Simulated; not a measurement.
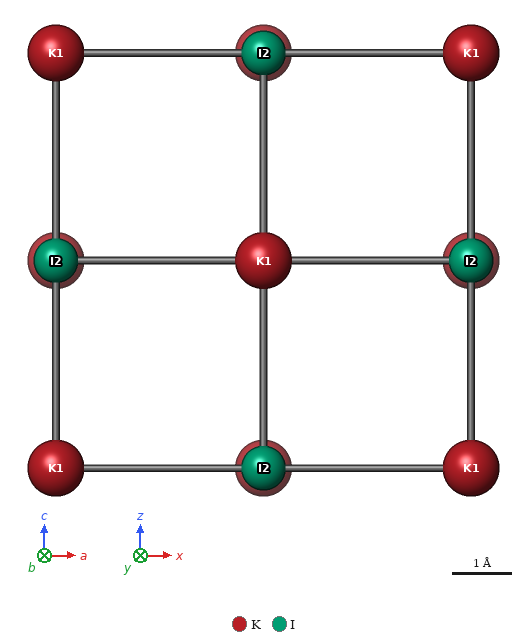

Energy scan for a crystal of KI (Fm-3m), in which the cell is strained along z alone, with the atoms kept at their fractional coordinates. x, y and z are the Cartesian axes of the input. The picture shows the reference cell. A ball-and-stick model of the conventional cell (4 times the calculation's cell), seen along the b axis. Lengths and directions refer to the drawn axes.

These are results of DFT PBEsol, scalar-relativistic, plane waves, PAW, not measurements. (plane-wave cutoff 420 eV; k-point mesh 6 × 6 × 6; occupations gaussian; smearing width 0.05 eV; no spin polarisation). Energies (free energies at the smearing named) are counted from the cell as listed in its source, which wasn't relaxed.

```
K I
1.0
     0.00000    3.52455    3.52455
     3.52455    0.00000    3.52455
     3.52455    3.52455    0.00000
K I
1 1
Direct
  0.00000 0.00000 0.00000
  0.50000 0.50000 0.50000
```

What energies does the calculation give (the strain: −0.040, −0.030, −0.020, −0.010, 0.000, 0.010, 0.020, 0.030, 0.035, 0.040)?

Answer.
```csv
strain,energy change (meV/atom)
−0.040,4.92
−0.030,2.14
−0.020,0.48
−0.010,−0.19
0.000,0.00
0.010,0.92
0.020,2.47
0.030,4.56
0.035,5.78
0.040,7.10
```

Of the computed points the lowest is at the strain −0.01, −0.19 meV/atom. At the ends of the scan the energy is 4.92 meV/atom (−0.04) and 7.10 meV/atom (0.04). The curvature at zero strain, (1/V) d²E/dε², is about 27 GPa; it is C₃₃ with clamped ions. The distortion takes the space group from Fm-3m to I4/mmm. At the strain −0.04 the cell of the drawing goes c 7.049 → 6.767 Å.

Cost: 10 of the runs behind this (PBEsol single point; inputs of 2 atoms) took 1.1 to 1.8 s of wall time each (median 1.5 s), on one thread (processor not recorded). Launch command: `dft run input.yaml --threads 1 --pin off --max-ram 1228MiB --backend cpu --events-out ev --progress --plain --runs-dir out`. The program was a development build.
